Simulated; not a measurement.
# SnP: a line through a two-coordinate scan

One line of a two-coordinate grid on SnP (I4mm, No. 107; 2 atoms in the cell): lattice constant a (and b) is varied, at lattice constant c = 5.952 Å.

Method: DFT PBE, scalar-relativistic, plane waves, PAW.

4 further runs of the same task are left out: 4 set aside as unsound or not needed.

### Step 1. The system as given

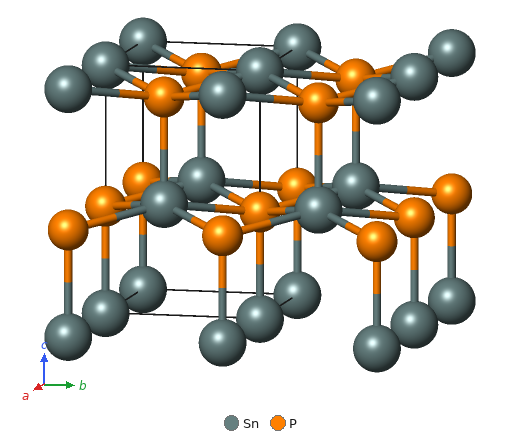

Start, viewed slightly off an axis; tin teal, phosphorus orange. 2×2×1 cells are drawn. Atoms on the faces are drawn again on the opposite ones. The cell drawn here is the conventional one.

As a file:

```cif
data_structure
_symmetry_space_group_name_H-M 'P 1'
_symmetry_Int_Tables_number 1
_cell_length_a 4.0973
_cell_length_b 4.0973
_cell_length_c 4.0973
_cell_angle_alpha 123.705
_cell_angle_beta 123.705
_cell_angle_gamma 83.694
_cell_volume 45.61
loop_
_atom_site_label
_atom_site_type_symbol
_atom_site_fract_x
_atom_site_fract_y
_atom_site_fract_z
_atom_site_occupancy
Sn1 Sn 0.99817 0.99817 0.00000 1
P1 P 0.42983 0.42983 0.00000 1
```

It is the result of an earlier relaxation at this level (volume 22.81 Å³/atom; gap on the mesh: none (metal)).

### Step 2. Plan of the line

The energy is mapped over the lattice constants a and c of the conventional cell.

- lattice constant a (and b): 5 values from 3.750 to 3.982 Å
- lattice constant c: 5 values from 5.799 to 6.410 Å

Nothing else is relaxed (fractional coordinates fixed). Energies count from the relaxed crystal. Points are written as (first, second).

### Step 3. Point (3.750 Å, 5.952 Å)

Input file input.yaml:

```yaml
crystal:
  lattice:
    - [-1.8749, 1.8749, 2.9759]
    - [1.8749, -1.8749, 2.9759]
    - [1.8749, 1.8749, -2.9759]
  atoms:
    - { symbol: Sn, position: [0.998166219, 0.998166219, 0.0] }
    - { symbol: P, position: [0.429833781, 0.429833781, 0.0] }
basis:
  ecutwfc: 420
kpoints:
  mp_grid: { grid: [16, 16, 16] }
hamiltonian:
  xc: pbe
scf:
  occupations: { method: gaussian, width: 0.15 }
output:
  forces: true
  stress: true
  eigenvalues: true
  write_density: true
  write_potential: true
  elf: true
  volumetric_format: npy
```

On the command line:

```console
> dft run input.yaml --threads 1 --pin off --max-ram 2048MiB --backend cpu --events-out ev --progress --plain --runs-dir out
```

Output, shortened:

```text
Warning: RAYON_NUM_THREADS=1 ignored (pool sized by the plan → 1); use --threads N
[...]
Pseudopotentials: kind: paw
Pseudopotential: Sn, paw, valence charge 14, recommended cutoff 420 eV (normal), Sn.paw
Pseudopotential: P, paw, valence charge 5, recommended cutoff 420 eV (normal), P.paw
Functional definition: PBE
[...]
Crystal: 2 atoms, lattice volume = 41.844 Å³
Basis set: ecut = 420 eV, 813 PW (Γ), exchange–correlation on 54×54×54 points (8 copies of the dense FFT grid, shifted against one another)
Bands: 14, of which v1, the nominal top of the filled ones, is band 10 counted from 1 (9 counted from 0)
Symmetry: 8 space group operations
Space group: I4mm (ITA 107), of the structure as read, at distance tolerance 3.5e-5 Å
k-points: 349 of 4096 (time reversal used)
[...]
SCF iter   1: F=—  HF=-6779.859814 eV  |F-HF|=—  |Δ(HF+E_count)|=         —  Δρ=1.59e-3  dr2=7.90e-4  ethr=1.77e-3  ⟨swp⟩=5.8  Hψ=29658  notcnv=0
[...]
SCF iter   6: F=-6779.859242 eV  HF=-6779.859242 eV  |F-HF|=5.91e-9  |Δ(HF+E_count)|=   5.58e-8  Δρ=5.04e-6  dr2=1.04e-8  ethr=5.26e-10  ⟨swp⟩=12.9  Hψ=38964  notcnv=0
[...]
SCF converged after 6 iterations
Free energy (F): -6779.859242 eV
[...]
E sigma→0 (E₀):  -6779.856311 eV
Entropy (-TS):   -0.005862 eV (-2.931 meV/atom)
Fermi energy:    10.882442 eV
[...]
--- Forces (eV/Å), atoms counted from 1 ---
  atom   1  Sn    -0.00000000    -0.00000000    -0.18144639
  atom   2  P      0.00000000     0.00000000     0.18142970
[...]
--- Stress (GPa, compression-positive) ---
        8.208350       0.000000      -0.000000
        0.000000       8.208350      -0.000000
       -0.000000       0.000000       5.503253
  P = ⅓ Tr σ = 7.3067 GPa (73.067 kbar)
--- Band table (eV; the first three rows and the last of 349) ---
  k-point 0: bands = ["-10.8838", "-10.8714", "-10.8575", "-10.8437", "-10.8437", "-2.8508", "9.1232", "9.1232", "9.3031", "9.6999", "14.6752", "15.6224", "15.6224", "15.8692"]
[...]
```

Wall time 23 s (1 thread of Arm Neoverse V2, shared host); peak memory 0.49 GiB.

The maps below are laid out on this run's own conventional cell (a, b, c = 3.750, 3.750, 5.952 Å).

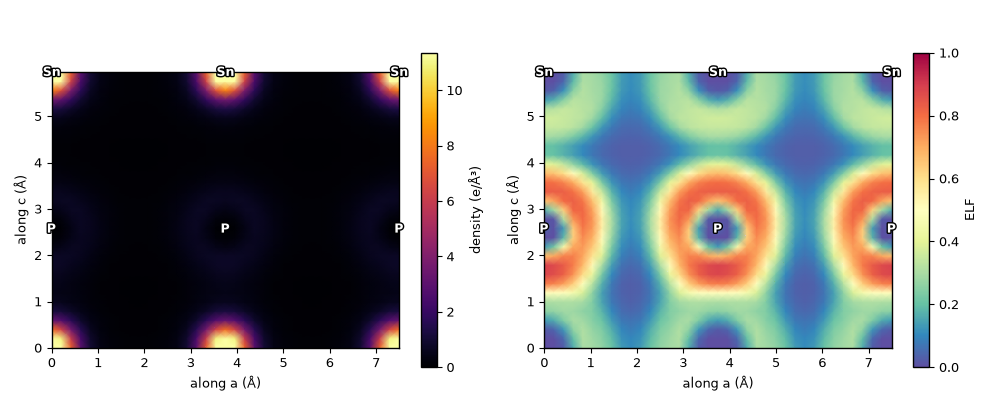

Density (left) and ELF (right) in a lattice plane of the grid's cell (edges 3.75 and 5.95 Å, at 0.000 of the third edge), which holds Sn and P. Only atoms in the plane are labelled; the density scale stops at 11.35 e/Å³. Both are smooth fields of the valence electrons: close to the nuclei they are not physical.

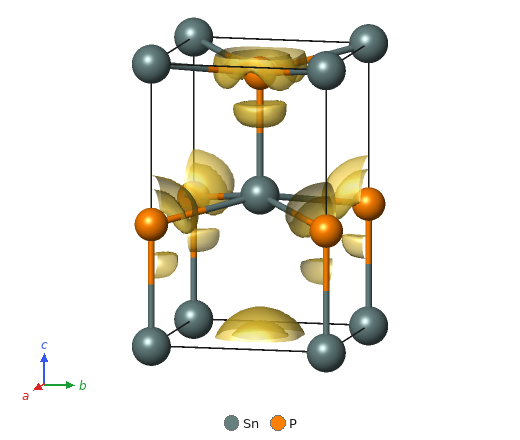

Surface of ELF = 0.80, drawn in one cell.

The highest ELF values outside the cores: 0.89 in the shell around P, 0.8 Å from P; 0.86 on the P–Sn line, 0.9 Å from P.

Energy on the map's scale: 40.3 meV/atom.

### Step 4. The same system, input altered

Changes to input.yaml since step 3:

```diff
@@ -16,9 +16,6 @@
   occupations: { method: gaussian, width: 0.15 }
+  max_iter: 5
 output:
   forces: true
+  eigenvalues: true
   stress: true
-  eigenvalues: true
-  write_density: true
-  write_potential: true
-  elf: true
-  volumetric_format: npy
```

On the command line:

```console
> dft run input.yaml --threads 1 --pin off --max-ram 2048MiB --backend cpu --events-out ev --progress --plain --runs-dir out
```

Output:

```text
Warning: RAYON_NUM_THREADS=1 ignored (pool sized by the plan → 1); use --threads N
Engine: dft, aarch64-unknown-linux-gnu
Pseudopotentials: kind: paw
Pseudopotential: Sn, paw, valence charge 14, recommended cutoff 420 eV (normal), Sn.paw
Pseudopotential: P, paw, valence charge 5, recommended cutoff 420 eV (normal), P.paw
Functional definition: PBE
  parameter kappa = 0.804
  parameter beta = 0.06672455060314922
  exchange = pbe_x(kappa = kappa, mu = beta*pi^2/3)
  correlation = pbe_c(beta = beta)
Crystal: 2 atoms, lattice volume = 41.844 Å³
Basis set: ecut = 420 eV, 813 PW (Γ), exchange–correlation on 54×54×54 points (8 copies of the dense FFT grid, shifted against one another)
Bands: 14, of which v1, the nominal top of the filled ones, is band 10 counted from 1 (9 counted from 0)
Symmetry: 8 space group operations
Space group: I4mm (ITA 107), of the structure as read, at distance tolerance 3.5e-5 Å
k-points: 349 of 4096 (time reversal used)
Non-local potential: Sn, projectors of the file, l = 0: 2, l = 1: 2, l = 2: 2, l = 3: 2
Non-local potential: P, projectors of the file, l = 0: 2, l = 1: 2, l = 2: 2
PAW form: soft (Blöchl's): semilocal exchange-correlation on the pseudo side does not see the compensation charge
PAW one-centre angular grid: Sn, 590 points (default); XC on 64 Gauss nodes
PAW one-centre angular grid: P, 110 points (default); XC on 64 Gauss nodes
Initial density: superposition of atomic densities (neutral atoms: chi_scale 0, normalization atom), corrected by the library's trained network
Initial wavefunctions: pseudopotential atomic-orbital guess
Functional: x = pbe(κ = 0.804, μ = 0.2195149727645171), c = pbe(β = 0.06672455060314922)
SCF iter   1: F=—  HF=-6779.859814 eV  |F-HF|=—  |Δ(HF+E_count)|=         —  Δρ=1.59e-3  dr2=7.90e-4  ethr=1.77e-3  ⟨swp⟩=5.8  Hψ=29658  notcnv=0
preconditioner: auto → Kerker (q_TF=auto, 2.392 Å⁻¹)  [metal: Δε(μ)=0.017 eV  Ē_g=18.637 eV  σ=0.150 eV  W_gap=0.06  n_scr=14 (ndim 8)  ℏωp=25.0 eV  f_vac=0.000  D(μ)=0.52/eV (n_scr^D=0)]
SCF iter   2: F=—  HF=-6779.859222 eV  |F-HF|=—  |Δ(HF+E_count)|=   5.92e-4  Δρ=8.90e-4  dr2=2.45e-4  ethr=4.16e-6  ⟨swp⟩=2.7  Hψ=11356  notcnv=0
SCF iter   3: F=—  HF=-6779.859226 eV  |F-HF|=—  |Δ(HF+E_count)|=   4.25e-6  Δρ=4.15e-4  dr2=6.00e-5  ethr=1.29e-6  ⟨swp⟩=4.6  Hψ=26228  notcnv=0
SCF iter   4: F=—  HF=-6779.859243 eV  |F-HF|=—  |Δ(HF+E_count)|=   1.69e-5  Δρ=1.23e-4  dr2=5.25e-6  ethr=3.16e-7  ⟨swp⟩=3.1  Hψ=21993  notcnv=0
SCF iter   5: F=—  HF=-6779.859242 eV  |F-HF|=—  |Δ(HF+E_count)|=   1.65e-6  Δρ=2.84e-5  dr2=3.11e-7  ethr=2.76e-8  ⟨swp⟩=2.1  Hψ=18654  notcnv=0
Error: did not converge after 5 iterations: dr2 = 3.11e-7 (threshold 1.00e-7), under the density mixer `msr1`, which `scf.mixing.algorithm: auto` chose by the deck's other keys (type `scf.mixing.algorithm: msr1` to keep it); raise `scf.max_iter`, which need not help a stalled SCF, or adjust the mixing (`scf.mixing`) or, under a smearing, its width (`scf.occupations.width`, in either direction: another width is another result); this SCF holds its density and magnetisation to the symmetry operations that it keeps, and cannot end on a state that breaks one of them: if the state sought breaks one, re-run with `crystal.symmetry.detect: false`, without `crystal.symmetry.time_reversal: true`, on a non-collinear deck whose state breaks time reversal, with `crystal.symmetry.time_reversal: false` beside it (there exact exchange or a DFT+U term alone can polarise the run; a magnetic state wants starting moments), where the deck allows it (that run may end on another state, and need not converge either); this run sums exchange and correlation on more points than the dense box has (`basis.xc_grid`), where a deck that converges on the dense box may not converge: try another level (where the key is left out runs that use forces, runs that use the stress, dielectric runs by a finite field, finite-displacement phonons, runs of phonons.displacement_patterns under a GGA or a meta-GGA, phonons by method: dfpt, dielectric runs by the response, runs on support functions, runs on PAW files under a meta-GGA or a hybrid on one, runs at kind: all_electron or under a hybrid on a GGA, runs under a text's formulas of a gradient, and runs on PAW files that evaluate rPW86 or Becke's exchange or LYP's correlation can take a finer level, which can go by the root key accuracy; a number is taken as typed), or, where it is served, `1`, the dense box, on which forces and the stress change with where the atoms sit on the grid; a lower level also moves a field's Born charges, by the response (dielectric, § Limitations, in the input reference) or by a finite field; under a meta-GGA, try another mixer (`scf.mixing.algorithm: anderson` or `broyden`); mind that the stability of the state on which such a run converges can go unchecked at the default of `scf.lower_state_search`; see `basis.xc_grid`, Limitations — the other mixer that `auto` picks from is left to try (`scf.mixing.algorithm: broyden`); it can need more iterations, either can converge an SCF that the other leaves open, and the two can end on different states; the input reference at `scf.mixing.algorithm` says more, and from which start to try it
```

It took 17 s on 1 thread of Arm Neoverse V2, shared host; peak memory 0.47 GiB.

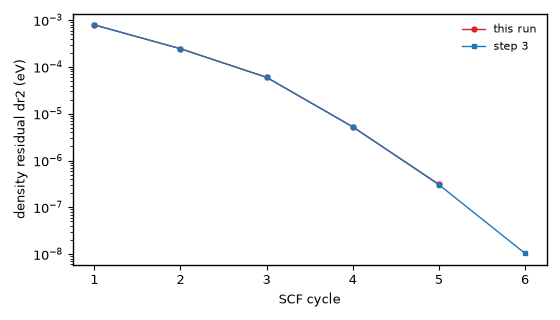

Convergence of the two runs.

### Step 5. Why it ended so

The SCF did not converge in 5 cycles. The density residual dr2 fell from 7.9e-4 to 3.1e-7 eV (threshold 1.0e-7) and was still falling. Its last energy is not a result.

Look at the input: scf.max_iter is 5. The limit on iterations ended the loop before it was done.

The cure: delete scf.max_iter (the default then holds).

### Step 6. The run at (3.808 Å, 5.952 Å)

Changes to input.yaml since step 3:

```diff
@@ -2,5 +2,5 @@
   lattice:
-    - [-1.8749, 1.8749, 2.9759]
-    - [1.8749, -1.8749, 2.9759]
-    - [1.8749, 1.8749, -2.9759]
+    - [-1.9039, 1.9039, 2.9759]
+    - [1.9039, -1.9039, 2.9759]
+    - [1.9039, 1.9039, -2.9759]
   atoms:
@@ -20,5 +20 @@
   eigenvalues: true
-  write_density: true
-  write_potential: true
-  elf: true
-  volumetric_format: npy
```

On the command line:

```console
> dft run input.yaml --threads 1 --pin off --max-ram 2048MiB --backend cpu --events-out ev --progress --plain --runs-dir out
```

Output, shortened:

```text
Warning: RAYON_NUM_THREADS=1 ignored (pool sized by the plan → 1); use --threads N
[...]
Pseudopotentials: kind: paw
Pseudopotential: Sn, paw, valence charge 14, recommended cutoff 420 eV (normal), Sn.paw
Pseudopotential: P, paw, valence charge 5, recommended cutoff 420 eV (normal), P.paw
Functional definition: PBE
[...]
Crystal: 2 atoms, lattice volume = 43.149 Å³
Basis set: ecut = 420 eV, 821 PW (Γ), exchange–correlation on 54×54×54 points (8 copies of the dense FFT grid, shifted against one another)
Bands: 14, of which v1, the nominal top of the filled ones, is band 10 counted from 1 (9 counted from 0)
Symmetry: 8 space group operations
Space group: I4mm (ITA 107), of the structure as read, at distance tolerance 3.5e-5 Å
k-points: 349 of 4096 (time reversal used)
[...]
SCF iter   1: F=—  HF=-6779.908462 eV  |F-HF|=—  |Δ(HF+E_count)|=         —  Δρ=1.58e-3  dr2=8.46e-4  ethr=1.77e-3  ⟨swp⟩=5.7  Hψ=29450  notcnv=0
[...]
SCF iter   6: F=-6779.907914 eV  HF=-6779.907914 eV  |F-HF|=2.56e-9  |Δ(HF+E_count)|=   2.70e-8  Δρ=4.48e-6  dr2=6.39e-9  ethr=5.26e-10  ⟨swp⟩=8.1  Hψ=26766  notcnv=0
[...]
SCF converged after 6 iterations
Free energy (F): -6779.907914 eV
[...]
E sigma→0 (E₀):  -6779.904896 eV
Entropy (-TS):   -0.006036 eV (-3.018 meV/atom)
Fermi energy:    10.342422 eV
[...]
--- Forces (eV/Å), atoms counted from 1 ---
  atom   1  Sn    -0.00000000    -0.00000000    -0.24732259
  atom   2  P      0.00000000    -0.00000000     0.24730765
[...]
--- Stress (GPa, compression-positive) ---
        3.894791       0.000000      -0.000000
        0.000000       3.894791      -0.000000
       -0.000000       0.000000       4.939600
  P = ⅓ Tr σ = 4.2431 GPa (42.431 kbar)
--- Band table (eV; the first three rows and the last of 349) ---
  k-point 0: bands = ["-11.3257", "-11.3166", "-11.3053", "-11.2922", "-11.2922", "-3.0534", "8.5685", "8.7498", "8.7498", "9.1938", "14.4045", "15.0304", "15.0304", "15.5082"]
[...]
```

Run time: 17 s. Hardware: 1 thread of Arm Neoverse V2, shared host; peak memory 0.5 GiB.

On the map this point reads 16.0 meV/atom.

### Step 7. Variant: dr2_threshold 1.0e-09

Changes to input.yaml since step 6:

```diff
@@ -16,5 +16,6 @@
   occupations: { method: gaussian, width: 0.15 }
+  convergence: { dr2_threshold: 1.0e-09 }
 output:
   forces: true
+  eigenvalues: true
   stress: true
-  eigenvalues: true
```

On the command line:

```console
> dft run input.yaml --threads 1 --pin off --max-ram 2048MiB --backend cpu --events-out ev --progress --plain --runs-dir out
```

Output, shortened:

```text
Warning: output.stress: scf.convergence.dr2_threshold = 1e-9 eV is looser than the 2e-10 eV advised for a printed stress (1e-10 eV for each atom of the cell: 2). What an SCF threshold leaves in a stress goes as its square root, and in the free energy as the threshold itself, and one [...]
Warning: RAYON_NUM_THREADS=1 ignored (pool sized by the plan → 1); use --threads N
[...]
Pseudopotentials: kind: paw
Pseudopotential: Sn, paw, valence charge 14, recommended cutoff 420 eV (normal), Sn.paw
Pseudopotential: P, paw, valence charge 5, recommended cutoff 420 eV (normal), P.paw
Functional definition: PBE
[...]
Crystal: 2 atoms, lattice volume = 43.149 Å³
Basis set: ecut = 420 eV, 821 PW (Γ), exchange–correlation on 54×54×54 points (8 copies of the dense FFT grid, shifted against one another)
Bands: 14, of which v1, the nominal top of the filled ones, is band 10 counted from 1 (9 counted from 0)
Symmetry: 8 space group operations
Space group: I4mm (ITA 107), of the structure as read, at distance tolerance 3.5e-5 Å
k-points: 349 of 4096 (time reversal used)
[...]
SCF iter   1: F=—  HF=-6779.908462 eV  |F-HF|=—  |Δ(HF+E_count)|=         —  Δρ=1.58e-3  dr2=8.46e-4  ethr=1.77e-3  ⟨swp⟩=5.7  Hψ=29450  notcnv=0
[...]
SCF iter   8: F=-6779.907914 eV  HF=-6779.907914 eV  |F-HF|=2.21e-10  |Δ(HF+E_count)|=  8.82e-11  Δρ=8.66e-7  dr2=2.27e-10  ethr=5.26e-12  ⟨swp⟩=4.9  Hψ=15402  notcnv=0
[...]
SCF converged after 8 iterations
Free energy (F): -6779.907914 eV
[...]
E sigma→0 (E₀):  -6779.904896 eV
Entropy (-TS):   -0.006036 eV (-3.018 meV/atom)
Fermi energy:    10.342432 eV
[...]
--- Forces (eV/Å), atoms counted from 1 ---
  atom   1  Sn    -0.00000000    -0.00000000    -0.24730482
  atom   2  P      0.00000000    -0.00000000     0.24730311
[...]
--- Stress (GPa, compression-positive) ---
        3.894869       0.000000      -0.000000
        0.000000       3.894869      -0.000000
       -0.000000      -0.000000       4.939611
  P = ⅓ Tr σ = 4.2431 GPa (42.431 kbar)
--- Band table (eV; the first three rows and the last of 349) ---
  k-point 0: bands = ["-11.3258", "-11.3166", "-11.3053", "-11.2922", "-11.2922", "-3.0534", "8.5685", "8.7498", "8.7498", "9.1938", "14.4045", "15.0304", "15.0304", "15.5082"]
[...]
```

Run time: 20 s. Hardware: 1 thread of Arm Neoverse V2, shared host; peak memory 0.51 GiB.

```csv
run,ending,energy change,pressure (GPa),gap (eV),force (eV/Å),cycles,time
step 6,converged,0,4.2,0.00,0.25,6,17 s
variant,converged,0.0 meV/atom,4.2,0.00,0.25,8,20 s
```

The changed convergence setting doesn't alter the result here (within 0.5 meV/atom). Cost: 8 SCF cycles against 6.

### Step 8. Grid point (3.866 Å, 5.952 Å)

Changes to input.yaml since step 6:

```diff
@@ -2,5 +2,5 @@
   lattice:
-    - [-1.9039, 1.9039, 2.9759]
-    - [1.9039, -1.9039, 2.9759]
-    - [1.9039, 1.9039, -2.9759]
+    - [-1.9328946112, 1.9328946112, 2.9759]
+    - [1.9328946112, -1.9328946112, 2.9759]
+    - [1.9328946112, 1.9328946112, -2.9759]
   atoms:
```

On the command line:

```console
> dft run input.yaml --threads 1 --pin off --max-ram 2048MiB --backend cpu --events-out ev --progress --plain --runs-dir out
```

Output, shortened:

```text
Warning: RAYON_NUM_THREADS=1 ignored (pool sized by the plan → 1); use --threads N
[...]
Pseudopotentials: kind: paw
Pseudopotential: Sn, paw, valence charge 14, recommended cutoff 420 eV (normal), Sn.paw
Pseudopotential: P, paw, valence charge 5, recommended cutoff 420 eV (normal), P.paw
Functional definition: PBE
[...]
Crystal: 2 atoms, lattice volume = 44.473 Å³
Basis set: ecut = 420 eV, 901 PW (Γ), exchange–correlation on 60×60×60 points (8 copies of the dense FFT grid, shifted against one another)
Bands: 14, of which v1, the nominal top of the filled ones, is band 10 counted from 1 (9 counted from 0)
Symmetry: 8 space group operations
Space group: I4mm (ITA 107), of the structure as read, at distance tolerance 3.5e-5 Å
k-points: 349 of 4096 (time reversal used)
[...]
SCF iter   1: F=—  HF=-6779.925444 eV  |F-HF|=—  |Δ(HF+E_count)|=         —  Δρ=1.58e-3  dr2=9.45e-4  ethr=1.77e-3  ⟨swp⟩=5.6  Hψ=29361  notcnv=0
[...]
SCF iter   6: F=-6779.924890 eV  HF=-6779.924890 eV  |F-HF|=5.19e-9  |Δ(HF+E_count)|=   9.69e-8  Δρ=6.02e-6  dr2=1.15e-8  ethr=5.26e-10  ⟨swp⟩=8.0  Hψ=26393  notcnv=0
[...]
SCF converged after 6 iterations
Free energy (F): -6779.924890 eV
[...]
E sigma→0 (E₀):  -6779.921730 eV
Entropy (-TS):   -0.006319 eV (-3.160 meV/atom)
Fermi energy:    9.833038 eV
[...]
--- Forces (eV/Å), atoms counted from 1 ---
  atom   1  Sn    -0.00000000    -0.00000000    -0.30337751
  atom   2  P      0.00000000     0.00000000     0.30336158
[...]
--- Stress (GPa, compression-positive) ---
        0.339233      -0.000000       0.000000
       -0.000000       0.339233      -0.000000
        0.000000      -0.000000       4.392615
  P = ⅓ Tr σ = 1.6904 GPa (16.904 kbar)
--- Band table (eV; the first three rows and the last of 349) ---
  k-point 0: bands = ["-11.7527", "-11.7471", "-11.7379", "-11.7245", "-11.7245", "-3.2505", "7.8709", "8.3943", "8.3943", "8.7019", "14.1454", "14.4545", "14.4545", "15.1647"]
[...]
```

It took 17 s on 1 thread of Arm Neoverse V2, shared host; peak memory 0.52 GiB.

Energy on the map's scale: 7.5 meV/atom.

[end of part 1 of 2]
